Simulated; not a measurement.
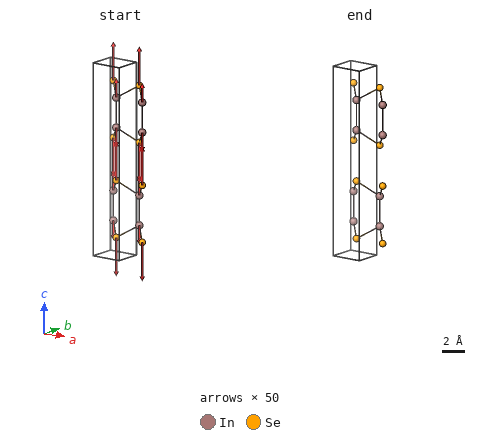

The structure of a crystal of InSe (set up in P6_3/mmc) before (left) and after (right) a relaxation, at one scale. The red arrows give the displacements (the part carried along by the change of the cell is left out), 50 times their true length.

Style: ball-and-stick. Shown: the cell of the calculation, repeated 2 × 1 × 1 with one cell outlined, slightly off an axis.

Method: DFT PBE, scalar-relativistic, plane waves, PAW.

The input:
```yaml
crystal:
  lattice:
    - [4.0362225863, 0.0, 0.0]
    - [-2.0181112931, 3.495471295, 0.0]
    - [0.0, 0.0, 18.026135114]
  atoms:
    - { symbol: In, position: [0.3333333333, 0.6666666667, 0.1724674677] }
    - { symbol: In, position: [0.6666666667, 0.3333333333, 0.6724674677] }
    - { symbol: In, position: [0.3333333333, 0.6666666667, 0.3275325323] }
    - { symbol: In, position: [0.6666666667, 0.3333333333, 0.8275325323] }
    - { symbol: Se, position: [0.3333333333, 0.6666666667, 0.6023185495] }
    - { symbol: Se, position: [0.6666666667, 0.3333333333, 0.1023185495] }
    - { symbol: Se, position: [0.3333333333, 0.6666666667, 0.8976814505] }
    - { symbol: Se, position: [0.6666666667, 0.3333333333, 0.3976814505] }
basis:
  ecutwfc: 420
kpoints:
  mp_grid: { grid: [12, 12, 2] }
hamiltonian:
  xc: pbe
scf:
  occupations: { method: gaussian, width: 0.02 }
output:
  forces: true
  stress: true
  eigenvalues: true
  write_density: true
  write_potential: true
  elf: true
  volumetric_format: npy
relax:
  adjacent_minimum: "off"
  f_tol: 0.01
  max_steps: 30
  cell: { stress_tol: 0.1, fix: [volume] }
```

Launched with:
```bash
dft run input.yaml --threads 1 --pin off --max-ram 2560MiB --backend cpu --events-out ev --progress --plain --runs-dir out
```

> Describe what moved and what it gained.

The energy falls by 3.7 meV per atom in 2 accepted moves (4 points after the start). Largest force component: 0.23 eV/Å at the start, 0.0072 eV/Å at the end. The pressure goes from 1.53 to 0.38 GPa. The line search rejected the trial step at point 1 of the run, counted from 0. The SCF was repeated once at an unchanged geometry on a basis and grid sized afresh for the cell, which shifted the energy by less than 0.05 meV per atom at most. The largest moves relative to the cell, 0.073 Å, are those of Se5, Se6, Se7 and Se8. Se7 goes along +c. Largest moves by element: Se 0.073 Å, In 0.037 Å. The drawn cell changes at constant volume: a = b 4.036 → 4.072 Å (+0.9 %), c 18.026 → 17.712 Å (−1.7 %). Some distances before and after: In1–In3 2.795 → 2.820 Å, In1–Se6 2.651 → 2.676 Å. The space group stays P6_3/mmc (No. 194). Cost: 3 min on 1 thread of Intel(R) Xeon(R) Platinum 8375C CPU @ 2.90GHz (Ice Lake), with other jobs on the host, peak memory 0.86 GiB.

Limits of the set-up: without a dispersion correction the spacing of layers or molecules that only dispersion holds together is unreliable.
